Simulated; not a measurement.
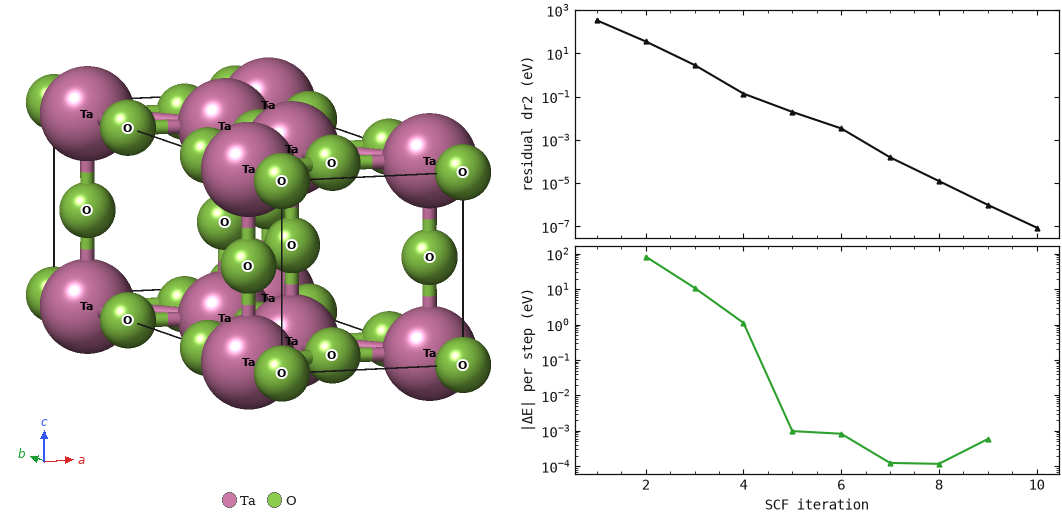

Beside the plot: the structure in its conventional cell.

The plot shows the SCF iterations of a calculation: density residual dr2, step-to-step change of the Harris–Foulkes energy. Energy differences below 3 × 10⁻⁶ eV aren't drawn. The starting density is a sum of atomic densities corrected by a trained network.

Ta$_{2}$O$_{5}$ (7 atoms in the cell), run with an electronic-structure code.

```
crystal:
  lattice:
    - [2.68756618, 0.0, -0.01917237]
    - [0.0, 2.70187722, 0.0]
    - [-1.30517325, 0.0, 4.56212444]
  atoms:
    - { symbol: Ta, position: [0.6469793905, 0.0, 0.7933850617] }
    - { symbol: Ta, position: [0.3530206095, 0.0, 0.2066149383] }
    - { symbol: O, position: [0.6481979651, 0.5, 0.7943100696] }
    - { symbol: O, position: [0.3518020349, 0.5, 0.2056899304] }
    - { symbol: O, position: [0.176285247, 0.0, 0.8518442353] }
    - { symbol: O, position: [0.823714753, 0.0, 0.1481557647] }
    - { symbol: O, position: [0.5, 0.0, 0.5] }
basis:
  ecutwfc: 420
kpoints:
  mp_grid: { grid: [8, 8, 4] }
hamiltonian:
  xc: pbesol
scf:
  occupations: { method: gaussian, width: 0.05 }
  max_iter: 75
output:
  forces: true
  eigenvalues: true
  stress: true
```

Command:
```bash
dft run input.yaml --threads 2 --pin off --max-ram 5120MiB --backend cpu --events-out ev --progress --plain --runs-dir out
```

**How did this run end?**

The run converged; it took 10 iterations. The residual falls at every step.

**What is the residual at the start and at the end?**

It starts near 300 and ends near 9 × 10⁻⁸ eV.

**Is anything amiss with this input?**

The input holds a fault (a lattice far too small). The SCF closed all the same, which doesn't make the results meaningful for the real system.

Timing: the run behind this (7 atoms in its input) took 1.8 s on 2 threads of AMD EPYC 9R45 (Zen 5), with a peak memory of 0.43 GiB. The host was shared, so the time is rough. The program was a development build.
